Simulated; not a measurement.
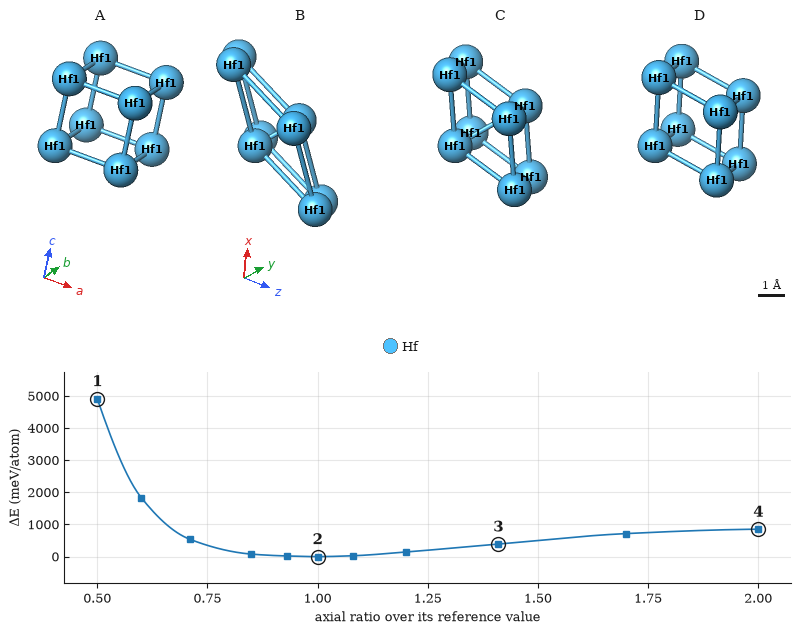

Solid Hf (Im-3m): the ratio of the cell's length along [111] to its lengths across, counted as 1 for the reference, is changed at fixed volume (a trigonal path), with the atoms kept at their fractional coordinates. x, y and z are the Cartesian axes of the input. The frames are shuffled; the numbered points of the plot belong to them. A ball-and-stick model of the cell of the calculation, seen slightly off an axis.

These are results of an electronic-structure code, DFT PBEsol, scalar-relativistic, plane waves, PAW, not measurements. Set-up: plane-wave cutoff 420 eV; k-point mesh 20 × 20 × 20; occupations gaussian; smearing width 0.15 eV; no spin polarisation. Energies (free energies at the smearing named) are counted from the cell as listed in its source, which wasn't relaxed.

**Match the frames to the points.**

Point 1 is frame B (the relative ratio 0.50, 4918 meV/atom); 2 is frame C (the relative ratio 1.00, 0 meV/atom); 3 is frame D (the relative ratio 1.41, 391 meV/atom); 4 is frame A (the relative ratio 2.00, 853 meV/atom). Of the computed points the lowest is at the relative ratio 1.00, 0 meV/atom. The unrelaxed reference is under a pressure of −9.0 GPa. The distortion takes the space group from Im-3m to R-3m, except for Pm-3m at 2.00. At the relative ratio 2.00 the cell of the drawing goes a 3.126 → 2.865 Å, b 3.126 → 2.865 Å, c 3.126 → 2.865 Å, α 109.5° → 90.0°, β 109.5° → 90.0°, γ 109.5° → 90.0°.

Time and hardware: 11 of the runs behind this (PBEsol single point) took 5.7 to 36 s of wall time each (median 17 s), on one thread of Arm Neoverse V1. Launch command: `dft run input.yaml --threads 1 --pin off --max-ram 2560MiB --backend cpu --events-out ev --progress --plain --runs-dir out`. The hosts were shared, so the times are rough. The program was a development build.
